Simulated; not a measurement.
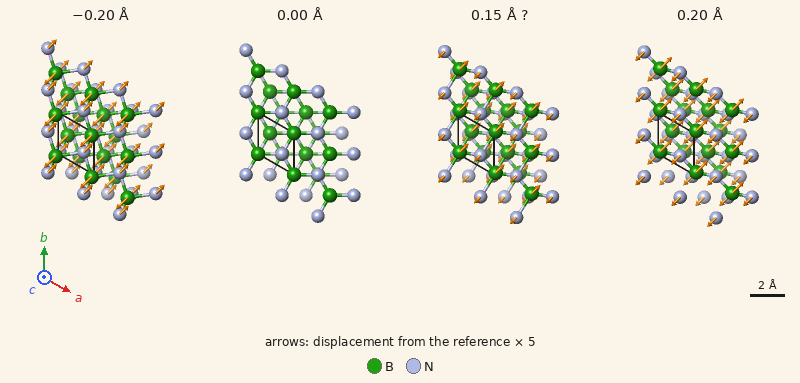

Energy scan for solid BN (R3m), in which a normal mode at the zone centre (one arbitrary combination within a set of 2 degenerate modes) is frozen in with the cell fixed, the amplitude being the largest displacement of an atom. A ball-and-stick model of the conventional cell (3 times the calculation's cell), repeated 2 × 2 × 1 with one cell outlined, seen along the c axis. Orange arrows: displacements from the reference. Lengths and directions refer to the drawn axes.

Level of theory: DFT PBEsol, scalar-relativistic, plane waves, PAW. (plane-wave cutoff 420 eV; k-point mesh 12 × 12 × 12; occupations gaussian; smearing width 0.05 eV; no spin polarisation). Energies (free energies at the smearing named) are counted from the cell as listed in its source, which wasn't relaxed.

```json
{"largest displacement (Å)": "−0.200", "E − E(ref) (eV/cell)": "3.70"}
{"largest displacement (Å)": "−0.150", "E − E(ref) (eV/cell)": "1.86"}
{"largest displacement (Å)": "−0.100", "E − E(ref) (eV/cell)": "0.76"}
{"largest displacement (Å)": "−0.050", "E − E(ref) (eV/cell)": "0.18"}
{"largest displacement (Å)": "0.000", "E − E(ref) (eV/cell)": "0.00"}
{"largest displacement (Å)": "0.050", "E − E(ref) (eV/cell)": "0.15"}
{"largest displacement (Å)": "0.100", "E − E(ref) (eV/cell)": "0.58"}
{"largest displacement (Å)": "0.150", "E − E(ref) (eV/cell)": "?"}
{"largest displacement (Å)": "0.175", "E − E(ref) (eV/cell)": "1.57"}
{"largest displacement (Å)": "0.200", "E − E(ref) (eV/cell)": "1.96"}
```

> One row is withheld. What is its energy?

A straight line between the two neighbours gives 1.24 eV/cell. A cubic through the four nearest rows (0.050, 0.100, 0.175, 0.200) gives, with Lagrange weights, (−0.0667)(0.15) + (0.3333)(0.58) + (1.0667)(1.57) + (−0.3333)(1.96) = 1.20 eV/cell. The calculation gives 1.20 eV/cell, so the cubic is right to the digits shown and the straight line 0.04 eV/cell too high, as the curve bends upwards here.

The whole profile:

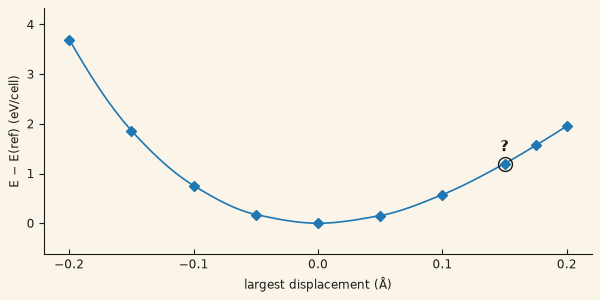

Wall-clock times, where recorded: PBEsol single point (10 runs, 2 atoms), 1 to 2.5 s each; PBEsol phonon run, 7.1 s. They ran on 2 threads of AMD EPYC 9R45 (Zen 5). Launch command: `dft run input.yaml --threads 2 --pin off --max-ram 5120MiB --backend cpu --events-out ev --progress --plain --runs-dir out`. This isn't a like-for-like benchmark. The hosts were shared, and the program was a development build.
